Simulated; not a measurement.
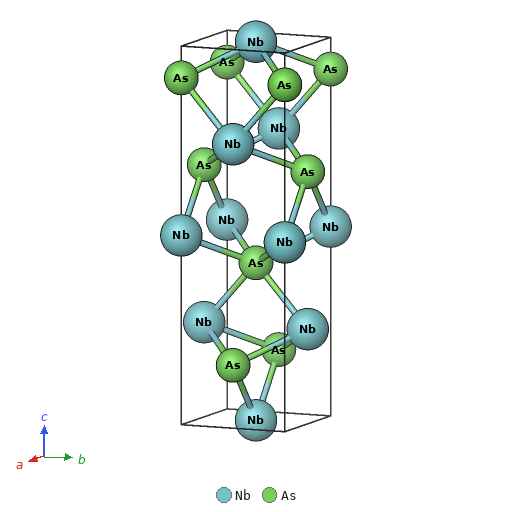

System: NbAs, space group I4_1md (No. 109). The picture shows the conventional cell.

Structure:
```
CELL_PARAMETERS angstrom
-1.72585 1.72585 5.84000
1.72585 -1.72585 5.84000
1.72585 1.72585 -5.84000
ATOMIC_POSITIONS crystal
Nb 0.50000 0.00000 0.50000
Nb 0.75000 0.75000 0.00000
As 0.91600 0.41600 0.50000
As 0.16600 0.16600 0.00000
```

Method: plane-wave DFT, no spin polarisation; energies at scaled volumes of the given cell, shape and fractions fixed, counted from the fit's minimum, third-order Birch-Murnaghan fit. Level: r2SCAN.

- k mesh: 11×11×11
- occupations: Fermi–Dirac
- smearing width: 0.05 eV
- potentials: built-in PAW
- wave cutoff: 500 eV
- density cutoff: 2000 eV

Predict the energy and pressure against volume. The volume takes the values 16.35, 16.70, 17.05, 17.39, 17.74, 18.09, 18.44 Å³/atom.

A third-order Birch–Murnaghan fit gives V0 = 17.59 Å³/atom, B0 = 173 GPa and B′ = 4.3. The energy is 53.38 meV/atom at volume 16.35 Å³/atom and 20.40 meV/atom at 18.44 Å³/atom; the lowest computed point is at volume 17.74 Å³/atom (0.72 meV/atom). The pressure falls from 14.76 GPa at volume 16.35 Å³/atom to −7.36 GPa at 18.44 Å³/atom, and changes sign near 17.59 Å³/atom.

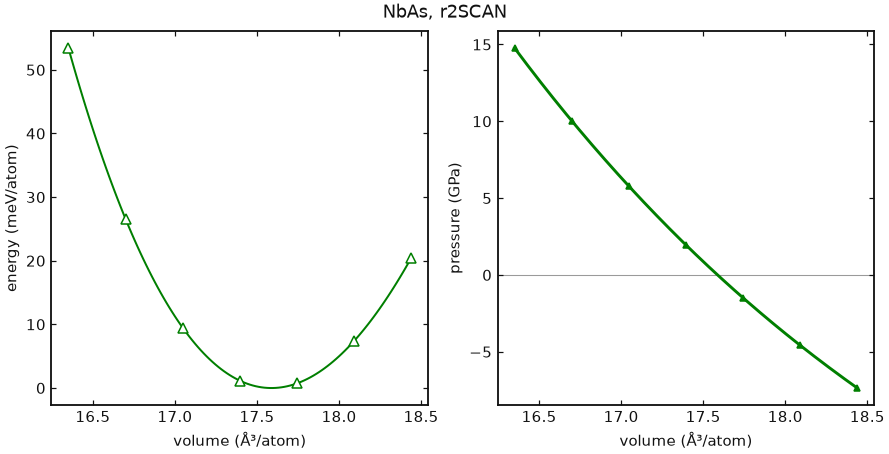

Caveats: the atomic fractions, and in a volume scan the shape, are frozen while scaling, which makes layered, chain and framework solids too stiff.

A run of the r2SCAN equation of state behind this (4 atoms in its input) took 6.5 min of wall time on one thread of Intel Xeon at 2.3 GHz. The host was shared, and the program was a development build.
